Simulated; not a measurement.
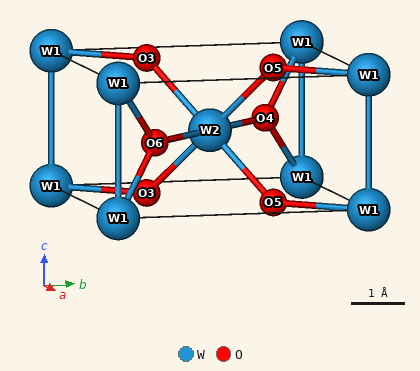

**Figure 1.** The input geometry of run 1 (ball-and-stick view of the cell of the calculation, seen slightly off an axis; atoms are numbered from 1 in the order of the input).

## Two runs on WO$_{2}$

System: WO$_{2}$ (P4₂/mnm, 6 atoms in the cell).
Method of run 1: DFT LDA, scalar-relativistic, plane waves, PAW, PAW set soft_1, no spin polarisation.

The structure derives from an entry of the Crystallography Open Database. Text and figures count atoms from 1; the logs count them from 0 in places.

## Input, run 1
```yaml
crystal:
  lattice:
    - [4.9659635694, 0.0, 0.0]
    - [0.0, 4.9659635694, 0.0]
    - [0.0, 0.0, 2.6071308739]
  atoms:
    - { symbol: W, position: [0.0, 0.0, 0.0] }
    - { symbol: W, position: [0.5, 0.5, 0.5] }
    - { symbol: O, position: [0.3005433522, 0.3005433522, 0.0] }
    - { symbol: O, position: [0.1994566478, 0.8005433522, 0.5] }
    - { symbol: O, position: [0.6994566478, 0.6994566478, 0.0] }
    - { symbol: O, position: [0.8005433522, 0.1994566478, 0.5] }
basis:
  ecutwfc: 520.0
kpoints:
  mp_grid: { grid: [8, 8, 14] }
hamiltonian:
  xc: lda
  pseudopotentials: { kind: paw, paw: { folder: soft_1 } }
scf:
  occupations: { method: gaussian, width: 0.15 }
output:
  forces: true
  stress: true
  eigenvalues: true
```

Command:
```bash
dft run input.yaml --threads 4 --pin off --max-ram 8192MiB --backend cpu --events-out ev --progress --plain --runs-dir out
```

Hardware: 4 threads of Arm Neoverse V2, 24 GiB of memory available, shared host.

## Output, shortened to warnings, some set-up lines, iterations and results (run 1)
```
Warning: [file] the record states the generating functional pbe (its physics header spells it `PBE`), which answers neither for hamiltonian.xc's functional nor for the lda family's — results may be inconsistent (PPs are generated against a specific XC)
Warning: [file] the record states the generating functional pbe (its physics header spells it `PBE`), which answers neither for hamiltonian.xc's functional nor for the lda family's — results may be inconsistent (PPs are generated against a specific XC)
Basis set: ecut = 520 eV, 1741 PW (Γ)
Symmetry: 16 space group operations
k-points: 120 of 896
Initial density: superposition of atomic densities (chi_scale 0.1, normalization cell, long waves kept (reshape's long-wave potential 0.00 eV rms))
[...]
SCF iter   1: F=—  HF=-22484.072525 eV  |F-HF|=—  |Δ(HF+E_count)|=         —  Δρ=8.52e-2  dr2=4.19e0  ethr=3.10e-3  ⟨swp⟩=5.4  Hψ=16240  notcnv=0
SCF iter   2: F=—  HF=-22483.258247 eV  |F-HF|=—  |Δ(HF+E_count)|=   8.14e-1  Δρ=4.03e-2  dr2=1.03e0  ethr=3.10e-3  ⟨swp⟩=2.4  Hψ=6900  notcnv=0  defer=119
SCF iter   3: F=—  HF=-22482.952267 eV  |F-HF|=—  |Δ(HF+E_count)|=   3.06e-1  Δρ=1.03e-2  dr2=9.69e-2  ethr=1.98e-3  ⟨swp⟩=2.0  Hψ=6077  notcnv=0  defer=119
SCF iter   4: F=—  HF=-22482.926029 eV  |F-HF|=—  |Δ(HF+E_count)|=   2.62e-2  Δρ=3.15e-3  dr2=1.14e-2  ethr=1.86e-4  ⟨swp⟩=2.5  Hψ=7216  notcnv=0  defer=113
SCF iter   5: F=—  HF=-22482.924402 eV  |F-HF|=—  |Δ(HF+E_count)|=   1.63e-3  Δρ=7.82e-4  dr2=3.14e-4  ethr=2.20e-5  ⟨swp⟩=2.1  Hψ=5514  notcnv=0  defer=113
SCF iter   6: F=—  HF=-22482.924436 eV  |F-HF|=—  |Δ(HF+E_count)|=   3.44e-5  Δρ=1.42e-4  dr2=1.19e-5  ethr=6.04e-7  ⟨swp⟩=2.1  Hψ=5697  notcnv=0  defer=113
SCF iter   7: F=—  HF=-22482.924438 eV  |F-HF|=—  |Δ(HF+E_count)|=   2.41e-6  Δρ=2.73e-5  dr2=4.79e-7  ethr=2.28e-8  ⟨swp⟩=2.5  Hψ=5943  notcnv=0  defer=113
SCF iter   8: F=-22482.924438 eV  HF=-22482.924438 eV  |F-HF|=1.67e-10  |Δ(HF+E_count)|=   2.89e-8  Δρ=3.94e-6  dr2=5.59e-9  ethr=1.92e-10  ⟨swp⟩=8.1  Hψ=15759  notcnv=0
SCF 1 converged in 8 iterations: F = -22482.924438 eV  dr2 = 5.59e-9
SCF converged after 8 iterations
Free energy (F): -22482.924438 eV
Harris-Foulkes:  -22482.924438 eV  (|F-HF|=1.67e-10)
Internal energy: -22482.905832 eV  (E = F + TS)
E sigma→0 (E₀):  -22482.915135 eV
Entropy (-TS):   -0.018606 eV (-3.101 meV/atom)
Fermi energy:    14.902891 eV
--- Per-component energies (eV) ---
  E_band       = -337.733502
  E_kinetic    = 1526.889201
  E_local      = -3104.966543  (includes V_loc(G=0)·N_el)
  E_nonlocal   = 181.994271
  E_hartree    = 1199.373457
  E_xc         = -813.444772
  E_vxc        = -825.070580  (∫ρ·V_xc dr)
  E_paw        = -17258.836901  (= ΣΔE_a)
  E_vpaw       = -515.328152  (= ΣTr[D̂ρ^β])
  E_aug_tail   = 0.000956  (compensation charges beyond the density's cutoff)
  E_ewald      = -4214.869685
  E_core_change = 0.954185  (= ΣΔE_core)
  E_smearing   = -0.018606  (= −TS)
  E_closure    = -0.000000  (closes the sum)
  Σ components = -22482.924438   (vs F -22482.924438, Δ=0.00e0)
--- Forces (eV/Å), atoms counted from 1 ---
  atom   1  W      0.00000000    -0.00000000     0.00000000
  atom   2  W      0.00000000    -0.00000000     0.00000000
  atom   3  O     -3.47485556    -3.47485556     0.00000000
  atom   4  O      3.47485556    -3.47485556     0.00000000
  atom   5  O      3.47485556     3.47485556     0.00000000
  atom   6  O     -3.47485556     3.47485556     0.00000000
  max |Σ_I F_I| component: 1.33e-15 eV/Å
--- Stress (GPa, compression-positive) ---
        7.511547       0.000000       0.000000
        0.000000       7.511547       0.000000
        0.000000       0.000000      41.016399
  P = ⅓ Tr σ = 18.6798 GPa (186.798 kbar)
```

The input of run 2 differs as follows (lines with − go, lines with + come):
```diff
-    - [4.9659635694, 0.0, 0.0]
-    - [0.0, 4.9659635694, 0.0]
-    - [0.0, 0.0, 2.6071308739]
+    - [4.8806940742, 0.0, 0.0]
+    - [0.0, 4.8806940742, 0.0]
+    - [0.0, 0.0, 2.699023823]
```

Predict how the results change.

With the same functional and potentials, run 2 lies 57.2 meV per atom lower. The pressure goes from 18.68 to 14.41 GPa. The largest force goes from 4.914 to 4.229 eV/Å. The number of SCF iterations is the same. The plane waves at Γ go from 1741 to 1719.

## Output, shortened to warnings, some set-up lines, iterations and results (run 2)
```
Warning: [file] the record states the generating functional pbe (its physics header spells it `PBE`), which answers neither for hamiltonian.xc's functional nor for the lda family's — results may be inconsistent (PPs are generated against a specific XC)
Warning: [file] the record states the generating functional pbe (its physics header spells it `PBE`), which answers neither for hamiltonian.xc's functional nor for the lda family's — results may be inconsistent (PPs are generated against a specific XC)
Basis set: ecut = 520 eV, 1719 PW (Γ)
Symmetry: 16 space group operations
k-points: 120 of 896
Initial density: superposition of atomic densities (chi_scale 0.1, normalization cell, long waves kept (reshape's long-wave potential 0.00 eV rms))
[...]
SCF iter   1: F=—  HF=-22484.256045 eV  |F-HF|=—  |Δ(HF+E_count)|=         —  Δρ=8.17e-2  dr2=3.82e0  ethr=3.10e-3  ⟨swp⟩=5.2  Hψ=16116  notcnv=0
SCF iter   2: F=—  HF=-22483.543443 eV  |F-HF|=—  |Δ(HF+E_count)|=   7.13e-1  Δρ=3.87e-2  dr2=9.12e-1  ethr=3.10e-3  ⟨swp⟩=2.6  Hψ=7055  notcnv=0  defer=115
SCF iter   3: F=—  HF=-22483.288589 eV  |F-HF|=—  |Δ(HF+E_count)|=   2.55e-1  Δρ=9.94e-3  dr2=8.07e-2  ethr=1.75e-3  ⟨swp⟩=2.0  Hψ=6105  notcnv=0  defer=115
SCF iter   4: F=—  HF=-22483.268502 eV  |F-HF|=—  |Δ(HF+E_count)|=   2.01e-2  Δρ=2.86e-3  dr2=8.99e-3  ethr=1.55e-4  ⟨swp⟩=2.4  Hψ=6747  notcnv=0  defer=110
SCF iter   5: F=—  HF=-22483.267324 eV  |F-HF|=—  |Δ(HF+E_count)|=   1.18e-3  Δρ=7.17e-4  dr2=2.81e-4  ethr=1.73e-5  ⟨swp⟩=2.2  Hψ=5509  notcnv=0  defer=110
SCF iter   6: F=—  HF=-22483.267338 eV  |F-HF|=—  |Δ(HF+E_count)|=   1.44e-5  Δρ=1.31e-4  dr2=1.04e-5  ethr=5.40e-7  ⟨swp⟩=2.1  Hψ=5624  notcnv=0  defer=106
SCF iter   7: F=—  HF=-22483.267340 eV  |F-HF|=—  |Δ(HF+E_count)|=   2.16e-6  Δρ=2.39e-5  dr2=3.72e-7  ethr=1.99e-8  ⟨swp⟩=2.1  Hψ=6040  notcnv=0  defer=106
SCF iter   8: F=-22483.267340 eV  HF=-22483.267340 eV  |F-HF|=4.18e-10  |Δ(HF+E_count)|=   1.88e-8  Δρ=3.41e-6  dr2=4.08e-9  ethr=1.92e-10  ⟨swp⟩=7.7  Hψ=15339  notcnv=0
SCF 1 converged in 8 iterations: F = -22483.267340 eV  dr2 = 4.08e-9
SCF converged after 8 iterations
Free energy (F): -22483.267340 eV
Harris-Foulkes:  -22483.267340 eV  (|F-HF|=4.18e-10)
Internal energy: -22483.241517 eV  (E = F + TS)
E sigma→0 (E₀):  -22483.254429 eV
Entropy (-TS):   -0.025823 eV (-4.304 meV/atom)
Fermi energy:    15.042258 eV
--- Per-component energies (eV) ---
  E_band       = -334.750823
  E_kinetic    = 1524.666411
  E_local      = -3040.618694  (includes V_loc(G=0)·N_el)
  E_nonlocal   = 181.787849
  E_hartree    = 1169.252825
  E_xc         = -812.742359
  E_vxc        = -824.188105  (∫ρ·V_xc dr)
  E_paw        = -17258.514030  (= ΣΔE_a)
  E_vpaw       = -514.904212  (= ΣTr[D̂ρ^β])
  E_aug_tail   = 0.000934  (compensation charges beyond the density's cutoff)
  E_ewald      = -4248.028638
  E_core_change = 0.954185  (= ΣΔE_core)
  E_smearing   = -0.025823  (= −TS)
  E_closure    = -0.000000  (closes the sum)
  Σ components = -22483.267340   (vs F -22483.267340, Δ=0.00e0)
--- Forces (eV/Å), atoms counted from 1 ---
  atom   1  W      0.00000000    -0.00000000     0.00000000
  atom   2  W      0.00000000     0.00000000     0.00000000
  atom   3  O     -2.99001455    -2.99001455     0.00000000
  atom   4  O      2.99001455    -2.99001455     0.00000000
  atom   5  O      2.99001455     2.99001455     0.00000000
  atom   6  O     -2.99001455     2.99001455     0.00000000
  max |Σ_I F_I| component: 8.88e-16 eV/Å
--- Stress (GPa, compression-positive) ---
        8.913122       0.000000       0.000000
        0.000000       8.913122       0.000000
        0.000000       0.000000      25.392291
  P = ⅓ Tr σ = 14.4062 GPa (144.062 kbar)
```

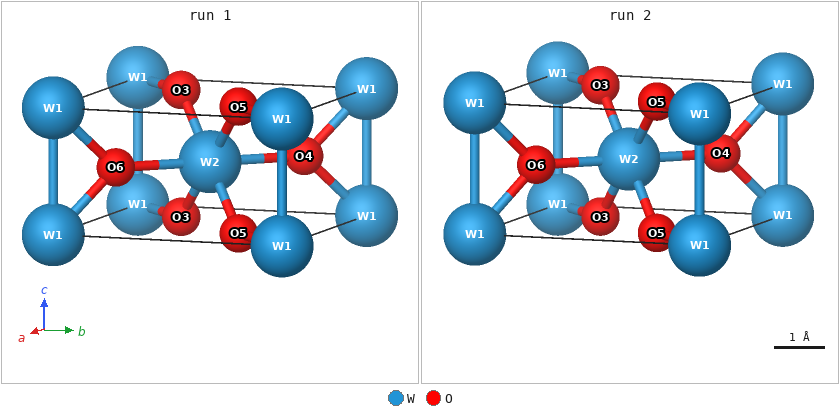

**Figure 2.** The two input geometries at one scale (ball-and-stick view of the cell of the calculation, seen slightly off an axis). No atom moves by more than 0.005 Å relative to the cell. The drawn cell changes at constant volume: a = b 4.966 → 4.881 Å (−1.7 %), c 2.607 → 2.699 Å (+3.5 %). Among the contacts that change: W1–W1 2.607 → 2.699 Å, W1–O3 2.111 → 2.074 Å, W1–O4 1.913 → 1.928 Å.

## The two runs side by side

```tsv
quantity	run 1	run 2
outcome	converged	converged
free energy per atom (eV)	−3747.1541	−3747.2112
energy per atom, smearing taken to zero (eV)	−3747.1525	−3747.2091
gap on the mesh (eV)	0.00	0.00
pressure (GPa)	18.68	14.41
largest force (eV/Å)	4.914	4.229
SCF iterations	8	8
irreducible k-points	120	120
plane waves at Γ	1741	1719
wall time (shared host)	3.9 s	4.2 s
```

For both runs: Warnings: the PAW datasets were made with another functional. Spin–orbit coupling is left out, which matters for W.
